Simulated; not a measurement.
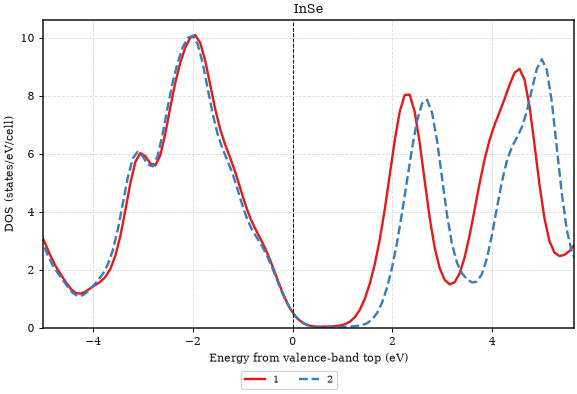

Total densities of states of InSe, space group P-6m2, 8 atoms in the cell (a = 4.047 Å, c = 18.052 Å (hexagonal axes)), by two methods on the same cell. The DOS curves are built from the levels of the k mesh with Gaussians 0.55 eV wide, which also blur the band edges; ripples of that width can come from the mesh. Each is counted from its own valence-band top.

Q: Which curve is which? The methods: r2SCAN, PBEsol.

A: 1 is PBEsol; 2 is r2SCAN. PBEsol gives a gap of 0.64 eV and r2SCAN gives a gap of 1.14 eV.

Settings. PBEsol: built-in PAW, no spin polarisation, no spin-orbit coupling, 8×8×2 k mesh, 420 eV cutoff, Fermi-Dirac smearing of 0.05 eV. r2SCAN: built-in PAW, no spin polarisation, no spin-orbit coupling, 8×8×2 k mesh, 500 eV cutoff, Fermi-Dirac smearing of 0.05 eV.

Gaps are the smallest over all k points computed. Spin-orbit coupling is left out, which matters for In and Se. The PAW data sets were made with another functional. LDA, GGA and most meta-GGA functionals understate gaps. Most measured crystals of this composition in the Crystallography Open Database have another space group (No. 160).

Wall time of the runs with 8 atoms in the input: r2SCAN band structure, 24 s; PBEsol band structure, 25 s. They ran on 4 threads of Intel Xeon 6975P-C (Granite Rapids). The times give a sense of scale, and aren't a controlled comparison. The hosts were shared, so the times are rough. The program was a development build.
